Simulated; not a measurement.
**A series of single points on TiO$_{2}$**

System: TiO$_{2}$ (C2/m, 12 atoms in the cell).
Method: Kohn-Sham DFT of a periodic cell, r2SCAN with D4, built-in PAW, no spin polarisation.

The 5 runs differ only in the geometry, by an even scaling of the cell at fixed fractional positions. The structure derives from a Materials Project entry.

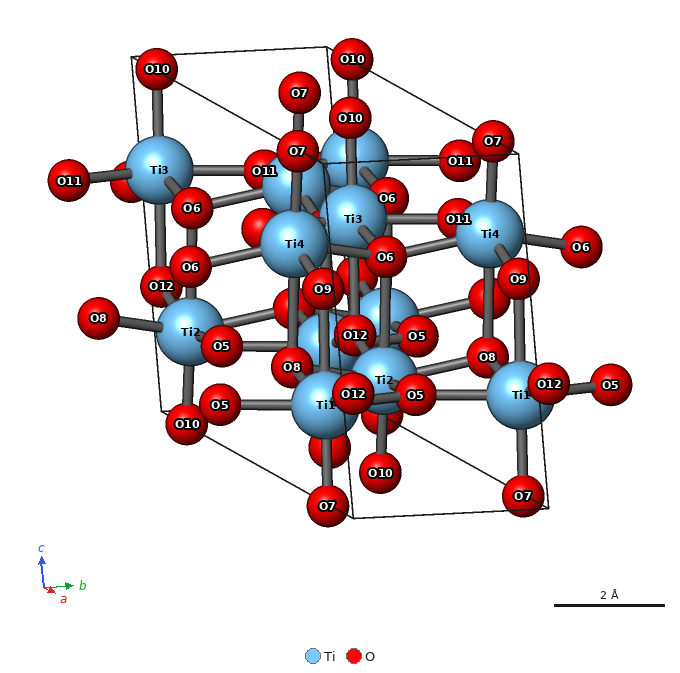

Figure 1. The structure of run 3 (ball-and-stick view of the cell 2 times as large as that of the calculation, set on its symmetry axes, seen slightly off an axis; bonded neighbours outside the cell are drawn too; atoms are numbered from 1 in the order of the input).

## Input of run 3
```yaml
crystal:
  lattice:
    - [6.1122767729, -1.8708273909, 0.0]
    - [6.1122767729, 1.8708273909, 0.0]
    - [-1.9153839319, 0.0, 6.2864893037]
  atoms:
    - { symbol: Ti, position: [0.900071, 0.900071, 0.289602] }
    - { symbol: Ti, position: [0.195286, 0.195286, 0.283762] }
    - { symbol: Ti, position: [0.099929, 0.099929, 0.710398] }
    - { symbol: Ti, position: [0.804714, 0.804714, 0.716238] }
    - { symbol: O, position: [0.361931, 0.361931, 0.293397] }
    - { symbol: O, position: [0.2634885, 0.2634885, 0.6525] }
    - { symbol: O, position: [0.8671885, 0.8671885, 0.995291] }
    - { symbol: O, position: [0.7365115, 0.7365115, 0.3475] }
    - { symbol: O, position: [0.9416475, 0.9416475, 0.630021] }
    - { symbol: O, position: [0.1328115, 0.1328115, 0.004709] }
    - { symbol: O, position: [0.638069, 0.638069, 0.706603] }
    - { symbol: O, position: [0.0583525, 0.0583525, 0.369979] }
hamiltonian:
  xc: r2scan
  pseudopotentials: { kind: paw }
  dispersion: d4
kpoints:
  mp_grid: { grid: [8, 8, 4] }
scf:
  occupations: { method: fermi_dirac, width: 0.05 }
output:
  forces: true
  stress: true
  eigenvalues: true
  write_density: true
  write_potential: true
  elf: true
  volumetric_format: npy
```

Command:
```bash
dft run input.yaml --threads 2 --pin off --max-ram 5120MiB --backend cpu --events-out ev --progress --plain --runs-dir out
```

Run 2 differs from it as follows:
```diff
-    - [6.1122767729, -1.8708273909, 0.0]
-    - [6.1122767729, 1.8708273909, 0.0]
-    - [-1.9153839319, 0.0, 6.2864893037]
+    - [6.0704105496, -1.8580131025, 0.0]
+    - [6.0704105496, 1.8580131025, 0.0]
+    - [-1.9022644521, 0.0, 6.2434298064]
```

## Results, with one run withheld

| run | volume per atom (Å³) | free energy per atom, from the lowest run given (meV) | pressure (GPa) | gap on the mesh (eV) |
| --- | --- | --- | --- | --- |
| 1 | 11.492 | 5.23 | 6.56 | 3.36 |
| 2 | 11.737 | ? | ? | ? |
| 3 | 11.981 | 0.00 | −2.80 | 3.19 |
| 4 | 12.715 | 38.79 | −13.57 | 2.96 |
| 5 | 12.959 | 61.73 | −16.45 | 2.89 |

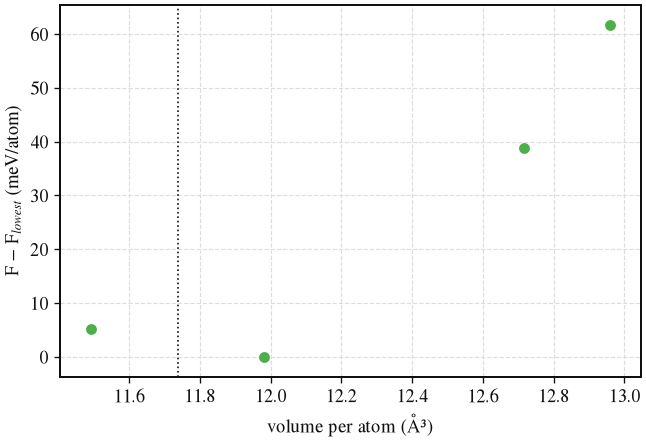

Figure 2. Free energy per atom of the runs given; the dotted line marks run 2.

What should run 2 give?

A quadratic polynomial in V^(−2/3) (the Birch–Murnaghan form), fitted to the 4 runs given, misses them by at most 0.01 meV per atom. With x = V^(−2/3) − 0.18804 Å⁻², it reads F = 9.0205 − 4484.2 x + 4.8379e+05 x² (meV per atom). At run 2 it gives −0.93 meV per atom, and the run itself gives −0.95. The slope of the fit gives a pressure −dF/dV of 1.62 GPa there, and the run prints 1.63 GPa. The fit has its minimum at 11.824 Å³ per atom, where V d²F/dV² gives 216 GPa. Cell shape and fractional positions are held, so this is the stiffness under even scaling; the relaxed bulk modulus wasn't computed. The gap on the mesh goes, without turning, from 3.36 eV in run 1 to 2.89 eV in run 5; run 2 has 3.27 eV. These are gaps of this functional on this mesh, which can miss the band edges; they aren't the measured gap.

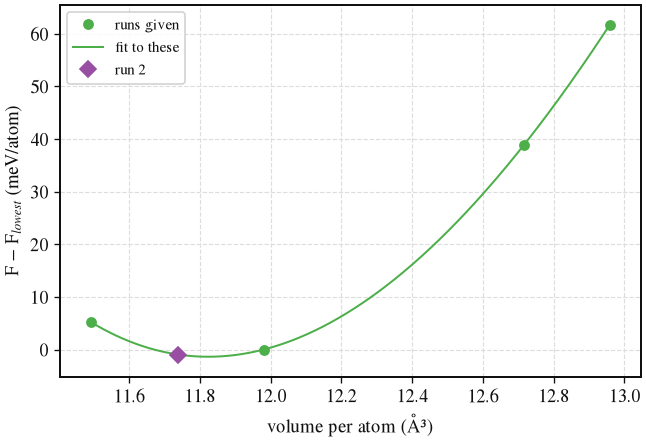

Figure 3. The fit and the withheld run.

## Output, shortened to warnings, some set-up lines, iterations and results (run 2)
```
Basis set: ecut = 500 eV, 3561 PW (Γ), exchange–correlation on 192×192×192 points (64 copies of the dense FFT grid, shifted against one another)
Symmetry: 4 space group operations
k-points: 78 of 256
Initial density: superposition of atomic densities (neutral atoms: chi_scale 0, normalization atom), corrected by the library's trained network
[...]
SCF iter   1: F=—  HF=-14586.092133 eV  |F-HF|=—  |Δ(HF+E_count)|=         —  Δρ=2.37e-2  dr2=9.06e-1  dr2_τ=7.83e-1  ethr=1.77e-3  ⟨swp⟩=5.0  Hψ=17923  notcnv=0  defer=1
SCF iter   2: F=—  HF=-14586.192310 eV  |F-HF|=—  |Δ(HF+E_count)|=   1.00e-1  Δρ=1.14e-2  dr2=9.38e-2  dr2_τ=4.91e-2  ethr=9.43e-4  ⟨swp⟩=3.1  Hψ=9647  notcnv=0  defer=419
SCF iter   3: F=—  HF=-14586.180472 eV  |F-HF|=—  |Δ(HF+E_count)|=   1.18e-2  Δρ=3.83e-3  dr2=1.14e-2  dr2_τ=1.14e-3  ethr=9.77e-5  ⟨swp⟩=2.0  Hψ=6854  notcnv=0  defer=419
SCF iter   4: F=—  HF=-14586.180876 eV  |F-HF|=—  |Δ(HF+E_count)|=   4.03e-4  Δρ=1.28e-3  dr2=1.53e-3  dr2_τ=3.04e-4  ethr=1.18e-5  ⟨swp⟩=2.0  Hψ=6571  notcnv=0  defer=419
SCF iter   5: F=—  HF=-14586.180989 eV  |F-HF|=—  |Δ(HF+E_count)|=   1.13e-4  Δρ=3.82e-4  dr2=1.70e-4  dr2_τ=3.40e-5  ethr=1.60e-6  ⟨swp⟩=2.0  Hψ=6298  notcnv=0  defer=419
SCF iter   6: F=—  HF=-14586.181007 eV  |F-HF|=—  |Δ(HF+E_count)|=   1.83e-5  Δρ=1.23e-4  dr2=2.67e-5  dr2_τ=1.97e-6  ethr=1.77e-7  ⟨swp⟩=2.0  Hψ=6133  notcnv=0  defer=419
SCF iter   7: F=—  HF=-14586.181165 eV  |F-HF|=—  |Δ(HF+E_count)|=   1.58e-4  Δρ=6.19e-5  dr2=5.33e-6  dr2_τ=6.28e-7  ethr=2.78e-8  ⟨swp⟩=2.0  Hψ=6539  notcnv=0  defer=419
SCF iter   8: F=—  HF=-14586.181165 eV  |F-HF|=—  |Δ(HF+E_count)|=   4.71e-8  Δρ=2.32e-5  dr2=8.23e-7  dr2_τ=5.31e-8  ethr=5.55e-9  ⟨swp⟩=2.0  Hψ=6735  notcnv=0  defer=419
SCF iter   9: F=-14586.181165 eV  HF=-14586.181165 eV  |F-HF|=1.01e-8  |Δ(HF+E_count)|=   1.08e-7  Δρ=5.03e-6  dr2=5.40e-8  dr2_τ=3.58e-9  ethr=1.04e-10  ⟨swp⟩=13.4  Hψ=34223 …
SCF 1 converged in 9 iterations: F = -14586.181165 eV  dr2 = 5.40e-8
SCF converged after 9 iterations
Free energy (F): -14586.181165 eV
Harris-Foulkes:  -14586.181165 eV  (|F-HF|=1.01e-8)
Internal energy: -14586.181165 eV  (E = F + TS)
E sigma→0 (E₀):  -14586.181165 eV
Fermi energy:    7.959527 eV
--- Per-component energies (eV) ---
  E_band       = -1050.830827
  E_kinetic    = 2507.477901
  E_local      = -7849.832265  (includes V_loc(G=0)·N_el)
  E_nonlocal   = 385.924093
  E_hartree    = 3100.164668
  E_xc         = -965.555371
  E_vxc        = -1387.176177  (∫ρ·V_xc dr)
  E_paw        = -5497.131115  (= ΣΔE_a)
  E_vpaw       = -999.583077  (= ΣTr[D̂ρ^β])
  E_aug_tail   = 0.008557  (compensation charges beyond the density's cutoff)
  E_vtau       = 92.017138  (kinetic-family band-sum trace: ∫τ·v_τ [+ j·A + Jᵃ·Aᵃ] dr)
  E_ewald      = -6265.076403
  E_disp       = -0.891874  (pairwise vdW)
  E_core_change = -1.269356  (= ΣΔE_core)
  E_smearing   = -0.000000  (= −TS)
  E_closure    = -0.000000  (closes the sum)
  Σ components = -14586.181165   (vs F -14586.181165, Δ=0.00e0)
--- Forces (eV/Å), atoms counted from 1 ---
  atom   1  Ti    -0.05715050     0.00000000     0.00182979
  atom   2  Ti    -0.05066499     0.00000000     0.01836437
  atom   3  Ti     0.05715050     0.00000000    -0.00182979
  atom   4  Ti     0.05066499     0.00000000    -0.01836437
  atom   5  O      0.02918072     0.00000000     0.02175982
  atom   6  O      0.03422318     0.00000000    -0.02304788
  atom   7  O      0.01652716     0.00000000     0.06593206
  atom   8  O     -0.03422318     0.00000000     0.02304788
  atom   9  O     -0.06859891     0.00000000    -0.05471244
  atom  10  O     -0.01652716     0.00000000    -0.06593206
  atom  11  O     -0.02918072     0.00000000    -0.02175982
  atom  12  O      0.06859891     0.00000000     0.05471244
  max |Σ_I F_I| component: 1.39e-17 eV/Å
--- Stress (GPa, compression-positive) ---
        1.645686       0.000000       0.090795
        0.000000       1.610993       0.000000
        0.090795       0.000000       1.635522
  P = ⅓ Tr σ = 1.6307 GPa (16.307 kbar)
```

Cost: 5 timed runs behind this (r2SCAN+D4 single point; inputs of 12 atoms) took 60 to 74 s of wall time each (median 63 s), on 2 threads of Arm Neoverse V1. The hosts were shared, and the program was a development build.
